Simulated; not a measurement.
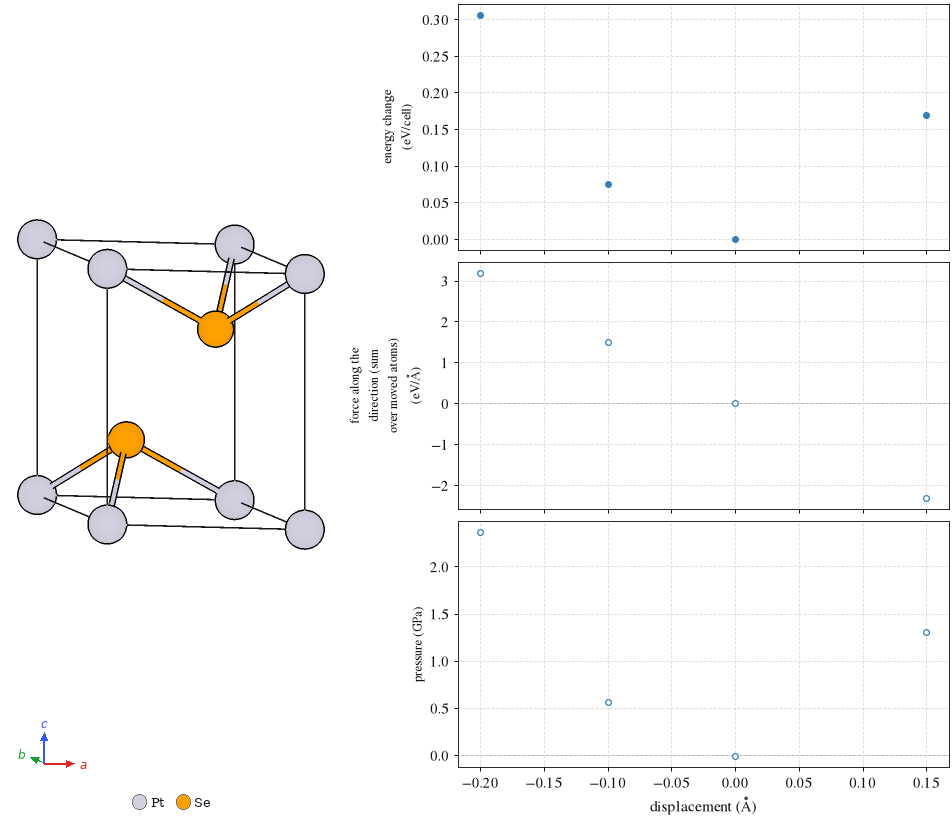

Energy change, force along the direction (sum over moved atoms) and pressure against displacement for PtSe₂, space group P-3m1 (No. 164). The cell is drawn beside the plot.

The energy rises on both sides of the starting structure, which is therefore the lowest of these points. The energy change is 0.3060 eV/cell at displacement −0.20 Å and 0.1693 eV/cell at 0.15 Å; the lowest computed point is at displacement 0.00 Å (0.0000 eV/cell). The force along the direction (sum over moved atoms) falls from 3.17 eV/Å at displacement −0.20 Å to −2.31 eV/Å at 0.15 Å, and changes sign near 0.00 Å. The pressure goes from 2.365 GPa at displacement −0.20 Å to 1.301 GPa at 0.15 Å, not monotonically, with a low of −0.012 GPa at 0.00 Å.

Method: all atoms of one element of a crystal moved along a line, all else fixed, by plane-wave density functional theory with PAW datasets, free energies less that of the undisturbed cell, pressure positive in compression; scalar-relativistic. Level: PBEsol, no spin polarisation.

| setting | value |
| --- | --- |
| wave cutoff | 420 eV |
| k mesh | 12×12×10 |
| occupations | Gaussian |
| smearing width | 0.15 eV |
| k shift | (0, 0, 0) (mesh steps) |
| start | relaxed |
| moved element | Pt |
| direction | (−0.7479, −0.4318, 0.5042) (Cartesian unit vector) |

Structure:
```xyz
3
Lattice="3.7607 0.0000 0.0000 -1.8804 3.2569 0.0000 0.0000 0.0000 4.8633" Properties=species:S:1:pos:R:3 pbc="T T T"
Pt    0.0000    0.0000    0.0000
Se    0.0000    2.1713    1.2677
Se    1.8804    1.0856    3.5956
```

Time and hardware: 4 of the runs behind this (PBEsol single point; inputs of 3 atoms) took 17 to 72 s of wall time each, on one thread of Arm Neoverse V2. Launch command: `dft run input.yaml --threads 1 --pin off --max-ram 2560MiB --backend cpu --events-out ev --progress --plain --runs-dir out`. The hosts were shared, and the program was a development build.
